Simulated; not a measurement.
System: CrBr₂, space group C2/m (No. 12).

Starting cell:
```
CELL_PARAMETERS angstrom
3.74467 -1.83106 0.00000
3.74467 1.83106 0.00000
-0.72685 0.00000 6.46595
ATOMIC_POSITIONS crystal
Cr 0.00000 0.00000 0.00000
Br 0.64577 0.64577 0.23323
Br 0.35423 0.35423 0.76677
```

How it was computed, with an electronic-structure code: several magnetic starts of one crystal ranked with cell and atoms relaxed in each order, signs over the magnetic atoms (u up, d down), a propagation vector with a half doubling the cell with reversed moments; plane-wave DFT of a periodic cell. Level: PBE.

- cell charge: 0 e
- exact exchange fraction: 0
- dispersion correction: none
- potentials: PAW default
- wave cutoff: 420 eV
- k mesh: 8x8x4
- k shift: none
- occupation rule: Gaussian
- occupation width: 0.02 eV

The k mesh is that of the cell as given; doubled cells use half as many points along the doubled vectors; key: 1 = non-magnetic; 2 = ferromagnetic; 3 = antiferromagnetic doubled q=(0 1/2 0).

What does the calculation give for the energy above the lowest of each magnetic start?

Among these starts the lowest is no. 3; the next, no. 2, is 10 meV/atom higher. In rising order: no. 3 (0), no. 2 (10), no. 1 (527), in meV/atom. The largest site moment, in μB, is 0.000 for no. 1, 3.493 for no. 2 and 3.447 for no. 3. The final order is non-magnetic for no. 1, ferromagnetic for no. 2 and antiferromagnetic for no. 3.

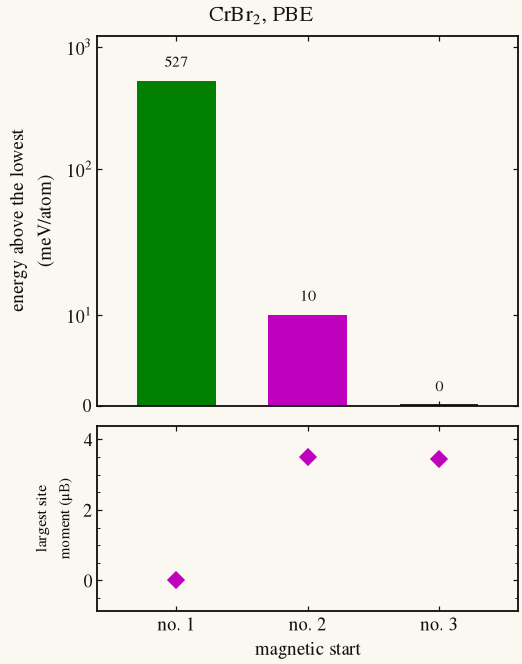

The energy axis is linear near zero and logarithmic beyond.

Timing: 3 timed runs behind this (PBE cell relaxation; inputs of 3 to 6 atoms) took 2.2 to 7.8 min of wall time each, on one thread of Arm Neoverse V1. Launch command: `dft run input.yaml --threads 1 --pin off --max-ram 2560MiB --backend cpu --events-out ev --progress --plain --runs-dir out`. The hosts were shared, so the times are rough. The program was a development build.
